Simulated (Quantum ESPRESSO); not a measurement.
**Run report: HfN, band-structure run (part 2 of 2)**

The same run, continued: HfN (Fm-3m, 2 atoms in the cell); Kohn-Sham DFT of a periodic cell, PBE, spin-orbit coupling, PseudoDojo 0.4 FR PBE standard, no spin polarisation (Quantum ESPRESSO 7.5); cutoff 1142.88 eV, 10×10×10 k-mesh, fermi-dirac of 0.05 eV. The structure derives from an entry of the Crystallography Open Database.

Geometry of the input (Å; fractional positions):
```
0.0000  2.2560  2.2560
2.2560  0.0000  2.2560
2.2560  2.2560  0.0000
Hf 0.0000  0.0000  0.0000
N  0.5000  0.5000  0.5000
```

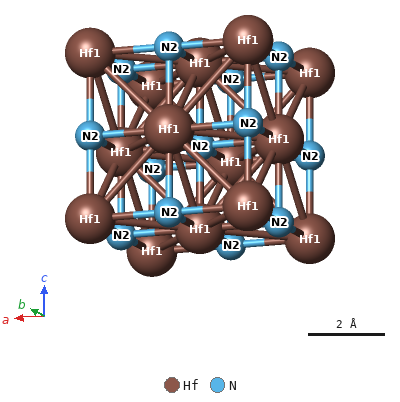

*The structure (ball-and-stick view of the cell 4 times as large as that of the calculation, set on its symmetry axes, seen at an oblique angle; atoms are numbered from 1 in the order of the input). An atom can appear more than once, as a periodic image.*

### Log, continued
```
   -43.6778 -43.6778 -17.9176 -17.9176 -10.2837 -10.2837 -10.0768 -10.0768
     2.0625   2.0625  13.1153  13.1153  14.6318  14.6318  14.8770  14.8770
    17.9901  17.9901  20.0309  20.0309  20.2461  20.2461  21.8295  21.8295
    21.9449  21.9449  24.4902  24.4902  30.8596  30.8596

          k = 0.2828 0.1414-0.1414 (  2013 PWs)   bands (ev):

   -43.6595 -43.6595 -17.9846 -17.9846 -10.5282 -10.5282 -10.1111 -10.1111
     2.7552   2.7552  11.9235  11.9235  13.5902  13.5902  13.9946  13.9946
    18.5769  18.5769  20.9785  20.9785  21.2943  21.2943  23.2501  23.2501
    23.6511  23.6511  26.0535  26.0535  32.1105  32.1105

          k = 0.3536 0.2121-0.2121 (  2006 PWs)   bands (ev):

   -43.6424 -43.6424 -18.0477 -18.0477 -10.7392 -10.7392 -10.1438 -10.1438
     3.4607   3.4607  10.8699  10.8699  12.9171  12.9171  13.2533  13.2533
    19.5970  19.5970  22.0619  22.0619  22.3808  22.3808  24.1492  24.1492
    25.5250  25.5250  27.2030  27.2030  30.9799  30.9799

          k =-0.2828-0.4243 0.4243 (  2013 PWs)   bands (ev):

   -43.6331 -43.6331 -18.0823 -18.0823 -10.8487 -10.8487 -10.1619 -10.1619
     3.8995   3.8995  10.2502  10.2502  12.6888  12.6888  12.8161  12.8161
    20.9662  20.9662  22.2801  22.2801  22.7454  22.7454  24.3627  24.3627
    27.1954  27.1954  27.7402  27.7402  30.2727  30.2727

          k =-0.2121-0.3536 0.3536 (  2013 PWs)   bands (ev):

   -43.6351 -43.6351 -18.0749 -18.0749 -10.8264 -10.8264 -10.1578 -10.1578
     3.8269   3.8269  10.3450  10.3450  12.7010  12.7010  12.9028  12.9028
    21.0914  21.0914  21.9896  21.9896  22.3078  22.3078  24.4729  24.4729
    26.7540  26.7540  27.7220  27.7220  30.5528  30.5528

          k =-0.1414-0.2828 0.2828 (  2004 PWs)   bands (ev):

   -43.6477 -43.6477 -18.0284 -18.0284 -10.6793 -10.6793 -10.1319 -10.1319
     3.2822   3.2822  11.1421  11.1421  12.9851  12.9851  13.4341  13.4341
    19.9654  19.9654  20.7921  20.7921  22.2674  22.2674  23.6854  23.6854
    25.4594  25.4594  26.7163  26.7163  31.4193  31.4193

          k =-0.0707-0.2121 0.2121 (  2010 PWs)   bands (ev):

   -43.6660 -43.6660 -17.9611 -17.9611 -10.4521 -10.4521 -10.0921 -10.0921
     2.5454   2.5454  12.3848  12.3848  13.6038  13.6038  14.2180  14.2180
    19.2700  19.2700  19.6776  19.6776  21.1305  21.1305  22.2006  22.2006
    24.2922  24.2922  24.9967  24.9967  31.9378  31.9378

          k = 0.0000-0.1414 0.1414 (  2019 PWs)   bands (ev):

   -43.6831 -43.6831 -17.8988 -17.8988 -10.2281 -10.2281 -10.0495 -10.0495
     1.8949   1.8949  13.7776  13.7776  14.4555  14.4555  15.0140  15.0140
    18.8351  18.8351  18.9992  18.9992  19.8917  19.8917  21.1902  21.1902
    22.8097  22.8097  23.1384  23.1384  30.2616  30.2616

          k = 0.2828-0.0000 0.0000 (  2009 PWs)   bands (ev):

   -43.6694 -43.6694 -17.9469 -17.9469 -10.3415 -10.3415 -10.1461 -10.1461
     2.2405   2.2405  12.4625  12.4625  14.9323  14.9323  15.1630  15.1630
    16.9337  16.9337  21.0072  21.0072  21.1819  21.1819  21.5815  21.5815
    21.6377  21.6377  25.9514  25.9514  31.8630  31.8630

          k = 0.3536 0.0707-0.0707 (  2015 PWs)   bands (ev):

   -43.6543 -43.6543 -17.9999 -17.9999 -10.5103 -10.5103 -10.1963 -10.1963
     2.6201   2.6201  11.9223  11.9223  14.3026  14.3026  14.6701  14.6701
    17.0396  17.0396  21.8496  21.8496  22.0191  22.0191  22.5828  22.5828
    22.6483  22.6483  27.1366  27.1366  32.9593  32.9593

          k = 0.4243 0.1414-0.1414 (  2009 PWs)   bands (ev):

   -43.6385 -43.6385 -18.0562 -18.0562 -10.6866 -10.6866 -10.2439 -10.2439
     3.0670   3.0670  11.5289  11.5289  13.3886  13.3886  13.9710  13.9710
    17.8442  17.8442  22.7021  22.7021  22.9612  22.9612  23.8483  23.8483
    24.1682  24.1682  27.7536  27.7536  30.6762  30.6762

          k =-0.2121-0.4950 0.4950 (  2019 PWs)   bands (ev):

   -43.6279 -43.6279 -18.0941 -18.0941 -10.7995 -10.7995 -10.2795 -10.2795
     3.4411   3.4411  11.1396  11.1396  12.9555  12.9555  13.3654  13.3654
    19.0891  19.0891  22.5773  22.5773  23.1194  23.1194  25.0978  25.0978
    25.9744  25.9744  27.9660  27.9660  29.3609  29.3609

          k =-0.1414-0.4243 0.4243 (  2013 PWs)   bands (ev):

   -43.6266 -43.6266 -18.0991 -18.0991 -10.8174 -10.8174 -10.2839 -10.2839
     3.6065   3.6065  10.8667  10.8667  12.9139  12.9139  13.1105  13.1105
    20.6347  20.6347  21.5903  21.5903  22.3623  22.3623  24.9918  24.9918
    27.4285  27.4285  27.8349  27.8349  29.7508  29.7508

          k =-0.0707-0.3536 0.3536 (  2010 PWs)   bands (ev):

   -43.6352 -43.6352 -18.0696 -18.0696 -10.7414 -10.7414 -10.2473 -10.2473
     3.4636   3.4636  10.9820  10.9820  12.8800  12.8800  13.4066  13.4066
    20.5554  20.5554  21.2086  21.2086  22.1349  22.1349  23.6535  23.6535
    26.7417  26.7417  27.7049  27.7049  30.5380  30.5380

          k = 0.0000-0.2828 0.2828 (  2013 PWs)   bands (ev):

   -43.6503 -43.6503 -18.0170 -18.0170 -10.6026 -10.6026 -10.1750 -10.1750
     3.0483   3.0483  11.5389  11.5389  13.1131  13.1131  13.8468  13.8468
    19.8991  19.8991  20.2302  20.2302  22.1653  22.1653  22.5693  22.5693
    25.4085  25.4085  26.6565  26.6565  31.8914  31.8914

          k = 0.4243 0.0000-0.0000 (  2008 PWs)   bands (ev):

   -43.6434 -43.6434 -18.0361 -18.0361 -10.5831 -10.5831 -10.2659 -10.2659
     2.6032   2.6032  11.9747  11.9747  14.8078  14.8078  15.1011  15.1011
    15.9286  15.9286  22.1239  22.1239  22.5239  22.5239  22.9509  22.9509
    23.1487  23.1487  27.8515  27.8515  32.4316  32.4316

          k = 0.4950 0.0707-0.0707 (  2018 PWs)   bands (ev):

   -43.6309 -43.6309 -18.0786 -18.0786 -10.6912 -10.6912 -10.3241 -10.3241
     2.7069   2.7069  12.1716  12.1716  14.1897  14.1897  14.7225  14.7225
    16.3718  16.3718  22.9439  22.9439  23.2852  23.2852  23.6828  23.6828
    23.8729  23.8729  28.0335  28.0335  30.1682  30.1682

          k =-0.1414-0.5657 0.5657 (  2018 PWs)   bands (ev):

   -43.6215 -43.6215 -18.1106 -18.1106 -10.7635 -10.7635 -10.3840 -10.3840
     2.9219   2.9219  12.2679  12.2679  13.3885  13.3885  14.1326  14.1326
    17.4041  17.4041  23.1378  23.1378  23.6548  23.6548  24.5814  24.5814
    25.0686  25.0686  27.8475  27.8475  29.0320  29.0320

          k =-0.0707-0.4950 0.4950 (  2019 PWs)   bands (ev):

   -43.6190 -43.6190 -18.1201 -18.1201 -10.7854 -10.7854 -10.4102 -10.4102
     3.1973   3.1973  11.8287  11.8287  13.1656  13.1656  13.5722  13.5722
    18.8454  18.8454  22.2752  22.2752  22.9852  22.9852  24.9672  24.9672
    26.2872  26.2872  28.3583  28.3583  29.7855  29.7855

          k =-0.0000-0.4243 0.4243 (  2011 PWs)   bands (ev):

   -43.6242 -43.6242 -18.1044 -18.1044 -10.7756 -10.7756 -10.3607 -10.3607
     3.4227   3.4227  11.2567  11.2567  13.0256  13.0256  13.3546  13.3546
    20.5855  20.5855  21.4048  21.4048  22.0204  22.0204  24.0324  24.0324
    27.5222  27.5222  28.9817  28.9817  29.7494  29.7494

          k = 0.5657-0.0000 0.0000 (  2020 PWs)   bands (ev):

   -43.6224 -43.6224 -18.1055 -18.1055 -10.7487 -10.7487 -10.3617 -10.3617
     2.5017   2.5017  12.7139  12.7139  14.9181  14.9181  15.2266  15.2266
    15.2635  15.2635  22.7311  22.7311  23.6450  23.6450  24.1489  24.1489
    24.3298  24.3298  27.7126  27.7126  29.0344  29.0344

          k =-0.0707-0.6364 0.6364 (  2024 PWs)   bands (ev):

   -43.6163 -43.6163 -18.1254 -18.1254 -10.7840 -10.7840 -10.4064 -10.4064
     2.5280   2.5280  13.0532  13.0532  14.1547  14.1547  14.8614  14.8614
    16.0979  16.0979  23.4075  23.4075  23.8067  23.8067  24.3069  24.3069
    24.7668  24.7668  27.2135  27.2135  28.4819  28.4819

          k = 0.0000-0.5657 0.5657 (  2038 PWs)   bands (ev):

   -43.6150 -43.6150 -18.1305 -18.1305 -10.7777 -10.7777 -10.4489 -10.4489
     2.7867   2.7867  12.8386  12.8386  13.4039  13.4039  14.2450  14.2450
    17.2635  17.2635  23.1371  23.1371  23.7038  23.7038  24.8115  24.8115
    25.0990  25.0990  27.3773  27.3773  29.3316  29.3316

          k =-0.7071 0.0000 0.0000 (  2044 PWs)   bands (ev):

   -43.6144 -43.6144 -18.1315 -18.1315 -10.8058 -10.8058 -10.3980 -10.3980
     2.3821   2.3821  13.2821  13.2821  15.0206  15.0206  15.0288  15.0288
    15.3238  15.3238  22.9820  22.9820  24.0504  24.0504  24.6474  24.6474
    24.6997  24.6997  26.9706  26.9706  27.8546  27.8546

          k = 0.2828 0.1414 0.0000 (  2006 PWs)   bands (ev):

   -43.6641 -43.6641 -17.9669 -17.9669 -10.4382 -10.4382 -10.1327 -10.1327
     2.5024   2.5024  12.2438  12.2438  14.0429  14.0429  14.4770  14.4770
    18.0265  18.0265  20.7766  20.7766  21.4365  21.4365  21.7624  21.7624
    23.3288  23.3288  26.0050  26.0050  32.2926  32.2926

          k = 0.3536 0.2121-0.0707 (  2015 PWs)   bands (ev):

   -43.6470 -43.6470 -18.0279 -18.0279 -10.6287 -10.6287 -10.1906 -10.1906
     3.0532   3.0532  11.4883  11.4883  13.3000  13.3000  13.8490  13.8490
    18.6518  18.6518  21.5365  21.5365  22.4736  22.4736  22.9302  22.9302
    24.7827  24.7827  27.1875  27.1875  31.5870  31.5870

          k =-0.2828-0.4243 0.5657 (  2011 PWs)   bands (ev):

   -43.6332 -43.6332 -18.0774 -18.0774 -10.7772 -10.7772 -10.2346 -10.2346
     3.5107   3.5107  10.9197  10.9197  12.8935  12.8935  13.2983  13.2983
    19.6528  19.6528  22.2879  22.2879  22.5296  22.5296  24.4083  24.4083
    26.1819  26.1819  27.8491  27.8491  30.1623  30.1623

          k =-0.2121-0.3536 0.4950 (  2016 PWs)   bands (ev):

   -43.6279 -43.6279 -18.0964 -18.0964 -10.8324 -10.8324 -10.2511 -10.2511
     3.6899   3.6899  10.6975  10.6975  12.8508  12.8508  13.0144  13.0144
    20.7964  20.7964  21.2884  21.2884  22.9828  22.9828  25.1886  25.1886
    27.0756  27.0756  27.7466  27.7466  29.7956  29.7956

          k = 0.4243 0.1414-0.0000 (  2012 PWs)   bands (ev):

   -43.6406 -43.6406 -18.0472 -18.0472 -10.6309 -10.6309 -10.2662 -10.2662
     2.8389   2.8389  11.7980  11.7980  13.9938  13.9938  14.2283  14.2283
    17.2435  17.2435  22.4136  22.4136  22.7884  22.7884  23.1300  23.1300
    23.8950  23.8950  27.8423  27.8423  31.3316  31.3316

          k =-0.2121-0.4950 0.6364 (  2021 PWs)   bands (ev):

   -43.6280 -43.6280 -18.0904 -18.0904 -10.7357 -10.7357 -10.3358 -10.3358
     3.0867   3.0867  11.7779  11.7779  13.3348  13.3348  13.8066  13.8066
    18.0712  18.0712  22.6479  22.6479  23.3081  23.3081  23.8665  23.8665
    25.5266  25.5266  28.1800  28.1800  29.6170  29.6170

          k =-0.1414-0.4243 0.5657 (  2022 PWs)   bands (ev):

   -43.6214 -43.6214 -18.1130 -18.1130 -10.7876 -10.7876 -10.3780 -10.3780
     3.2934   3.2934  11.5987  11.5987  13.0696  13.0696  13.4571  13.4571
    19.2788  19.2788  21.5561  21.5561  23.5270  23.5270  25.0628  25.0628
    26.1436  26.1436  28.5624  28.5624  29.4117  29.4117

          k =-0.0707-0.3536 0.4950 (  2016 PWs)   bands (ev):

   -43.6234 -43.6234 -18.1068 -18.1068 -10.7796 -10.7796 -10.3644 -10.3644
     3.3848   3.3848  11.3653  11.3653  13.0331  13.0331  13.3649  13.3649
    20.2926  20.2926  20.8801  20.8801  23.0154  23.0154  24.3801  24.3801
    26.9381  26.9381  28.8918  28.8918  29.6487  29.6487

          k = 0.0000-0.2828 0.4243 (  2009 PWs)   bands (ev):

   -43.6332 -43.6332 -18.0745 -18.0745 -10.7209 -10.7209 -10.2916 -10.2916
     3.3003   3.3003  11.3047  11.3047  13.0660  13.0660  13.5658  13.5658
    19.3583  19.3583  22.1193  22.1193  22.3325  22.3325  23.3709  23.3709
    26.3654  26.3654  28.0372  28.0372  30.3183  30.3183

          k =-0.1414-0.5657 0.7071 (  2020 PWs)   bands (ev):

   -43.6216 -43.6216 -18.1091 -18.1091 -10.7478 -10.7478 -10.3886 -10.3886
     2.7154   2.7154  12.5677  12.5677  14.0113  14.0113  14.2454  14.2454
    16.8199  16.8199  23.1512  23.1512  23.4703  23.4703  24.1512  24.1512
    24.8698  24.8698  27.8065  27.8065  29.1174  29.1174

          k =-0.0707-0.4950 0.6364 (  2014 PWs)   bands (ev):

   -43.6163 -43.6163 -18.1268 -18.1268 -10.7617 -10.7617 -10.4556 -10.4556
     2.8754   2.8754  12.6780  12.6780  13.3666  13.3666  13.9157  13.9157
    17.8024  17.8024  22.3670  22.3670  23.9795  23.9795  24.4730  24.4730
    25.4918  25.4918  27.8695  27.8695  29.5137  29.5137

          k = 0.0000-0.4243 0.5657 (  2012 PWs)   bands (ev):

   -43.6170 -43.6170 -18.1256 -18.1256 -10.7624 -10.7624 -10.4603 -10.4603
     3.1339   3.1339  12.0716  12.0716  13.1712  13.1712  13.5970  13.5970
    19.1623  19.1623  21.2838  21.2838  23.6486  23.6486  24.7005  24.7005
    25.8796  25.8796  28.9351  28.9351  30.6155  30.6155

          k =-0.7071 0.1414 0.0000 (  2028 PWs)   bands (ev):

   -43.6143 -43.6143 -18.1320 -18.1320 -10.7832 -10.7832 -10.4393 -10.4393
     2.5880   2.5880  13.1748  13.1748  14.0794  14.0794  14.2218  14.2218
    16.7111  16.7111  23.3002  23.3002  23.6153  23.6153  24.4865  24.4865
    25.1511  25.1511  27.1338  27.1338  28.7131  28.7131

          k =-0.1414-0.4243 0.7071 (  2016 PWs)   bands (ev):

   -43.6195 -43.6195 -18.1174 -18.1174 -10.7495 -10.7495 -10.4390 -10.4390
     3.1054   3.1054  12.0906  12.0906  13.2050  13.2050  13.5972  13.5972
    18.9379  18.9379  21.4513  21.4513  23.7290  23.7290  24.2035  24.2035
    26.1524  26.1524  28.7165  28.7165  29.8665  29.8665

          k =-0.0707-0.3536 0.6364 (  2016 PWs)   bands (ev):

   -43.6162 -43.6162 -18.1276 -18.1276 -10.7433 -10.7433 -10.4905 -10.4905
     3.1133   3.1133  12.2232  12.2232  13.1052  13.1052  13.5815  13.5815
    19.9942  19.9942  20.1523  20.1523  24.0394  24.0394  24.7776  24.7776
    25.4415  25.4415  29.3559  29.3559  30.4539  30.4539

          k =-0.7071 0.2828 0.0000 (  2002 PWs)   bands (ev):

   -43.6142 -43.6142 -18.1330 -18.1330 -10.7281 -10.7281 -10.5245 -10.5245
     2.9538   2.9538  12.8098  12.8098  13.1011  13.1011  13.6756  13.6756
    18.8070  18.8070  21.1664  21.1664  24.0936  24.0936  24.6561  24.6561
    25.2392  25.2392  28.8403  28.8403  30.3573  30.3573

     the Fermi energy is    18.8937 ev

!    total energy              =    -134.06632102 Ry
     estimated scf accuracy    <          5.0E-11 Ry
     smearing contrib. (-TS)   =      -0.00041610 Ry
     internal energy E=F+TS    =    -134.06590492 Ry

     The total energy is F=E-TS. E is the sum of the following terms:
     one-electron contribution =      -6.52601961 Ry
     hartree contribution      =      13.61043101 Ry
     xc contribution           =     -34.93844094 Ry
     ewald contribution        =    -106.21187537 Ry

     convergence has been achieved in  11 iterations

     Forces acting on atoms (cartesian axes, Ry/au):

     atom    1 type  1   force =     0.00000000   -0.00000000    0.00000000
     atom    2 type  2   force =     0.00000000   -0.00000000    0.00000000

     Total force =     0.000000     Total SCF correction =     0.000000

     Computing stress (Cartesian axis) and pressure

          total   stress  (Ry/bohr**3)                   (kbar)     P=       59.99
   0.00040779   0.00000000  -0.00000000           59.99        0.00       -0.00
   0.00000000   0.00040779   0.00000000            0.00       59.99        0.00
  -0.00000000   0.00000000   0.00040779           -0.00        0.00       59.99

=------------------------------------------------------------------------------=
   JOB DONE.
=------------------------------------------------------------------------------=
```

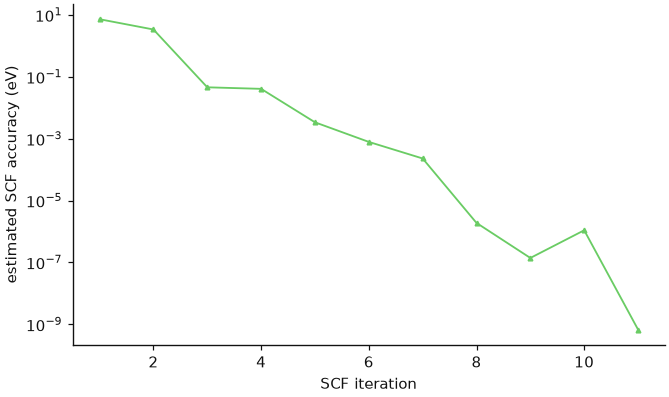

*Convergence of the self-consistent field: estimated SCF accuracy against the iteration.*

The field takes 11 iterations in all.

### Summary

- outcome: converged
- space group (tolerance 0.01 Å): Fm-3m (225)
- electrons treated: 17
- free energy: −1824.0652 eV
- Fermi energy: 18.894 eV
- gap on the k-point mesh: none (metallic)
- pressure: 6.00 GPa
- largest force (length of the vector): under 0.001 eV/Å
- wall time: 4.2 min
- peak memory: 0.16 GiB

### Remarks

The cell holds an odd number of electrons but the run has no spin polarisation. The cell is under a pressure of 6.0 GPa at this level, so it is not at its volume of zero pressure.

Hardware: one thread of Arm Neoverse V1. The host was shared with other jobs.
